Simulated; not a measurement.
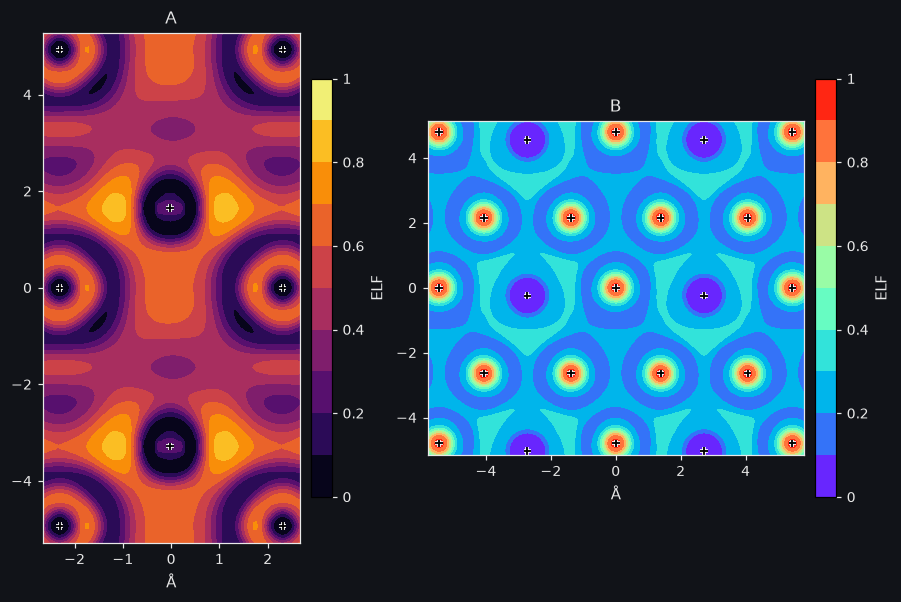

The electron localisation function of 2 systems, each on a plane through atoms (crosses mark nuclei in the plane).

Theory: DFT PBEsol, scalar-relativistic, plane waves, PAW.

System 1: TiAl, the (110) plane of the conventional cell. Space group P3m1; a structure from a database of computed crystals, not necessarily the ambient phase; changed on purpose from its base cell (all Ti atoms moved +0.025 Å, as atom 1 along Cartesian [0 0 1]); computed without spin polarisation.

```cif
data_structure
_symmetry_space_group_name_H-M 'P 1'
_symmetry_Int_Tables_number 1
_cell_length_a 2.8478
_cell_length_b 2.8478
_cell_length_c 4.6199
_cell_angle_alpha 90.000
_cell_angle_beta 90.000
_cell_angle_gamma 120.000
_cell_volume 32.45
loop_
_atom_site_label
_atom_site_type_symbol
_atom_site_fract_x
_atom_site_fract_y
_atom_site_fract_z
_atom_site_occupancy
Ti1 Ti 0.00000 0.00000 0.00541 1
Al1 Al 0.33333 0.66667 0.50000 1
```

System 2: Cu3Sn, the (100) plane of the conventional cell. Space group Pmmn; computed without spin polarisation.

```
Cu Sn
1.0
     4.23745    0.00000    0.00000
     0.00000    5.44399    0.00000
     0.00000    0.00000    4.79789
Cu Sn
6 2
Direct
  0.50000 0.00000 0.29579
  0.00000 0.50000 0.70421
  0.00000 0.24620 0.15379
  0.00000 0.75380 0.15379
  0.50000 0.74620 0.84621
  0.50000 0.25380 0.84621
  0.00000 0.00000 0.65406
  0.50000 0.50000 0.34594
```

Which map belongs to which system?

Answer. Panel A is system 1, TiAl: the plane holds Ti and Al. Ti–Al (2.82 Å): the ELF is about 0.40 at the midpoint. Panel B is system 2, Cu3Sn: the plane holds Cu and Sn. Cu–Cu (2.56 Å): the ELF is about 0.25 at the midpoint (no shared electron pair shows on this line).

Wall-clock times: PBEsol single point (2 atoms), 34 s on one thread of Arm Neoverse V2; PBEsol cell relaxation (8 atoms), 49 s on 4 threads of AMD EPYC 9B45 (Zen 5). Launch command of the longer: `dft run input.yaml --threads 4 --pin off --max-ram 12288MiB --backend cpu --events-out ev --progress --plain --runs-dir out`. The times give a sense of scale, and aren't a controlled comparison. The hosts were shared with other jobs. The program was a development build.
